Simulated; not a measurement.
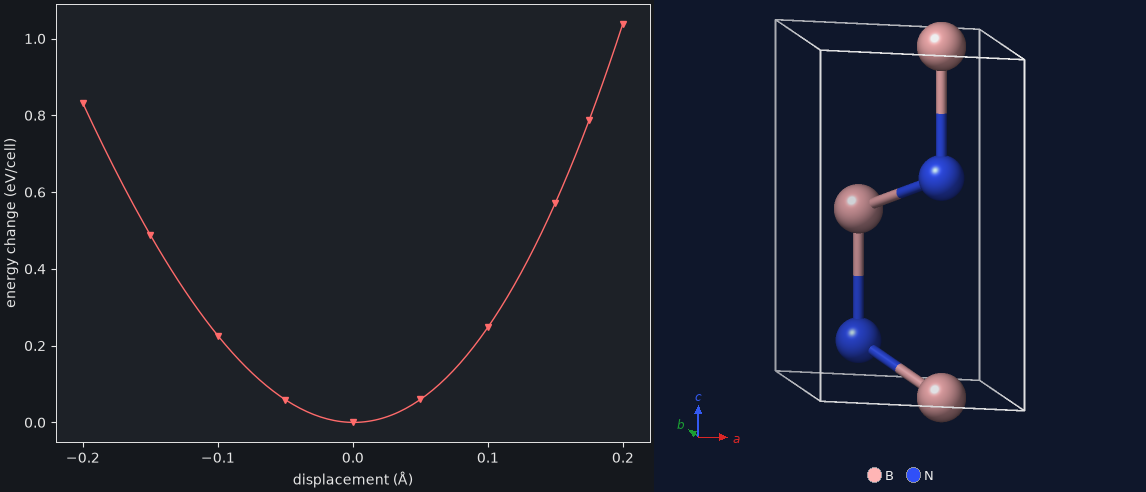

The picture above shows the energy change against displacement for BN, space group P6_3mc (No. 186). The cell is drawn beside the plot.

Starting cell:
```xyz
4
Lattice="2.5539 0.0000 0.0000 -1.2770 2.2118 0.0000 0.0000 0.0000 4.2269" Properties=species:S:1:pos:R:3 pbc="T T T"
B     1.2770    0.7373    4.2257
B     0.0000    1.4745    2.1123
N     1.2770    0.7373    2.6430
N     0.0000    1.4745    0.5295
```

Computed with an electronic-structure code: all atoms of one element of a crystal moved along a line, all else fixed, by plane-wave density functional theory with PAW datasets, free energies less that of the undisturbed cell, pressure positive in compression; scalar-relativistic. Level: r2SCAN, no spin polarisation.

- wave cutoff: 500 eV
- k mesh: 12×12×6
- occupations: Gaussian
- smearing width: 0.05 eV
- k shift: (0, 0, 0) (mesh steps)
- start: as given
- moved element: B
- direction: (0.5774, 0.5774, 0.5774) (Cartesian unit vector)

From this curve and the settings, what does the calculation give for the force along the direction (sum over moved atoms), pressure and gap on the k mesh at the same points?

The force along the direction (sum over moved atoms) falls from 7.6 eV/Å at displacement −0.200 Å to −10.8 eV/Å at 0.200 Å, and changes sign near 0.001 Å. The pressure goes from 4.1 GPa at displacement −0.200 Å to 9.5 GPa at 0.200 Å, not monotonically, with a low of −4.7 GPa at 0.000 Å, and changes sign near −0.146 Å and 0.112 Å. The gap on the k mesh stays open and runs from 3.351 eV at displacement −0.200 Å to 5.222 eV at 0.200 Å, with its largest value, 5.898 eV, at 0.050 Å.

| displacement (Å) | force along the direction (sum over moved atoms) (eV/Å) | pressure (GPa) | gap on the k mesh (eV) |
| --- | --- | --- | --- |
| −0.200 | 7.6 | 4.1 | 3.351 |
| −0.150 | 6.1 | 0.3 | 3.931 |
| −0.100 | 4.3 | −2.6 | 4.557 |
| −0.050 | 2.3 | −4.3 | 5.189 |
| 0.000 | 0.0 | −4.7 | 5.755 |
| 0.050 | −2.4 | −3.7 | 5.898 |
| 0.100 | −5.1 | −1.1 | 5.836 |
| 0.150 | −7.9 | 3.3 | 5.769 |
| 0.175 | −9.3 | 6.2 | 5.499 |
| 0.200 | −10.8 | 9.5 | 5.222 |

Keep in mind: reference crystal is not relaxed.

Run times: 10 of the runs behind this (r2SCAN single point; inputs of 4 atoms) needed 9 to 13 s of wall time each (median 9.6 s), on 1 to 2 threads of AMD EPYC 9R45 (Zen 5) or Intel Xeon at 2.5 GHz (Skylake/Cascade Lake). Launch command of the longest: `dft run input.yaml --threads 1 --pin off --max-ram 2560MiB --backend cpu --events-out ev --progress --plain --runs-dir out`. The hosts were shared, so the times are rough. The program was a development build.
